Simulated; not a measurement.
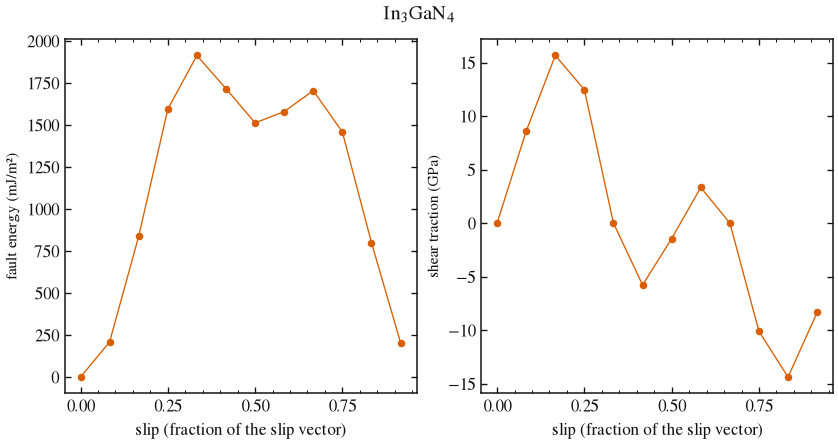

The picture above shows the fault energy and shear traction against slip for In₃GaN₄, space group P3m1 (No. 156).

The given structure:
```xyz
8
Lattice="-3.4551 0.0000 0.0000 -1.7276 -2.9922 0.0000 0.0000 0.0000 11.2486" Properties=species:S:1:pos:R:3 pbc="T T T"
In    0.0000    0.0000    4.0124
In   -1.7276   -0.9974    6.9312
In   -1.7276   -0.9974    1.0914
Ga    0.0000    0.0000    9.6025
N     0.0000    0.0000    7.6752
N     0.0000    0.0000    1.8541
N    -1.7276   -0.9974   10.1573
N    -1.7276   -0.9974    4.7727
```

Method: rigid slide of a crystal across a plane by tilting cell vector c, one fault a cell, unrelaxed, by plane-wave density functional theory with PAW datasets, free energies less that of the undisturbed cell; scalar-relativistic. Level: r2SCAN, no spin polarisation.

```json
{"setting": "wave cutoff", "value": "500 eV"}
{"setting": "k mesh", "value": "11×11×3"}
{"setting": "occupations", "value": "Gaussian"}
{"setting": "smearing width", "value": "0.03 eV"}
{"setting": "k shift", "value": "(0, 0, 0) (mesh steps)"}
{"setting": "start", "value": "relaxed"}
{"setting": "height of the cut", "value": "0 (fraction of cell vector c)"}
{"setting": "slip vector", "value": "(1, 1) (multiples of cell vectors a and b)"}
```

How high is the barrier to slip, and is there a metastable fault?

The highest fault energy among the points, a lower bound to the barrier to rigid slip along this vector, is 1910 mJ/m² at slip 0.333; a local minimum of 1510 mJ/m² at slip 0.5 lies on this line, which needn't make it a metastable fault.

How does the shear traction vary with slip?

It goes from 0.00 GPa at slip 0.0000 to −8.33 GPa at 0.9167, not monotonically, with a high of 15.66 GPa at 0.1667 and a low of −14.38 GPa at 0.8333.

Keep in mind: odd k mesh can miss points on the zone edge.

Time and hardware: 12 of the runs behind this (r2SCAN single point; inputs of 8 atoms) took 13 to 37 s of wall time each (median 29 s), on 2 threads of Intel Xeon 6975P-C (Granite Rapids). Launch command: `dft run input.yaml --threads 2 --pin off --max-ram 5120MiB --backend cpu --events-out ev --progress --plain --runs-dir out`. The hosts were shared, so the times are rough. The program was a development build.
